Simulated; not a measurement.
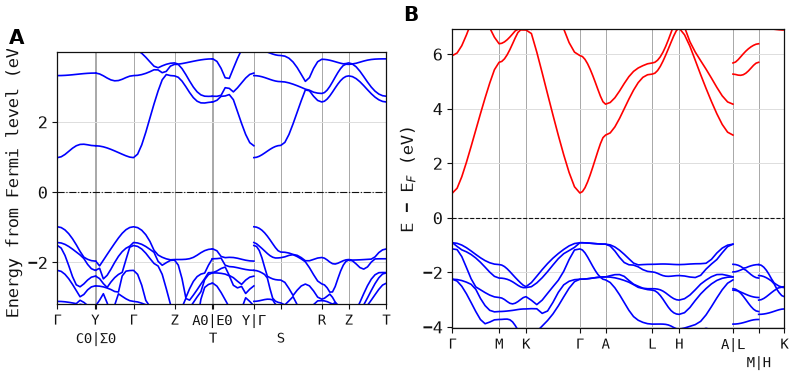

Two computed band structures (energies from the Fermi level, put mid-gap where there is a gap).

Question: Match each plot to its system.
1. MgZnO₂, space group P3m1, 4 atoms in the cell; PBE, the program
2. TaAlO₄, space group Cmmm, 6 atoms in the cell; PBE, the program

Answer: A is 2 (TaAlO₄: gap 2.0 eV, path Γ–Y–C0|Σ0–Γ–Z–A0|E0–T–Y|Γ–S–R–Z–T); B is 1 (MgZnO₂: gap 1.8 eV, path Γ–M–K–Γ–A–L–H–A|L–M|H–K).

Time and hardware: of two timed runs behind this (PBE band structure), the shorter took 4.1 s of wall time and the longer 9.5 s, on 2 to 4 threads of AMD EPYC (Zen 3) or Arm Neoverse V1. Shared hosts; development build.
